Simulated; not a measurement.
Here is a crystal structure:

```
CELL_PARAMETERS angstrom
5.64031 0.00000 0.00000
0.00000 5.64031 0.00000
0.00000 0.00000 5.64031
ATOMIC_POSITIONS crystal
K 0.00000 0.00000 0.00000
K 0.50000 0.50000 0.50000
```

### Describe what this structure looks like.

The element is potassium. Space group Im-3m (No. 229), lattice body-centred cubic. In terms of structure types, this is body-centred cubic (W type). The cell holds two atoms.

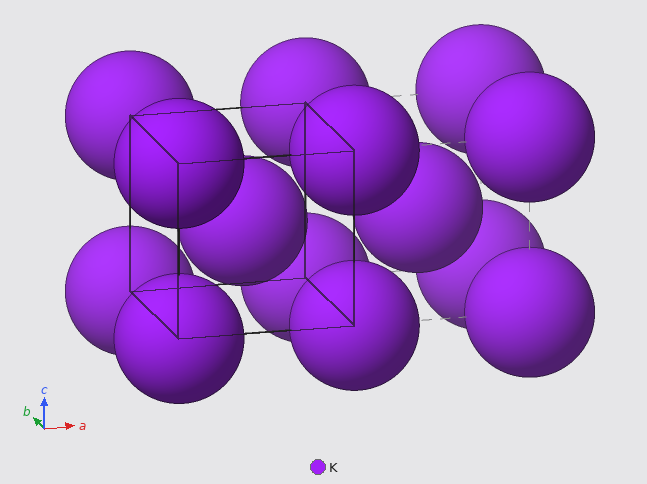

A space-filling rendering, viewed slightly off an axis. The conventional unit cell (solid box) is repeated to 2×1×1 cells. Colours: potassium purple.

Its origin is a measured structure from the Crystallography Open Database. Earlier steps of the study may have refined or changed the cell and positions. A calculation with the program used it as input.

Time and hardware: the LDA single point behind this took 2.1 s of wall time on one thread (processor not recorded). The program was a development build.
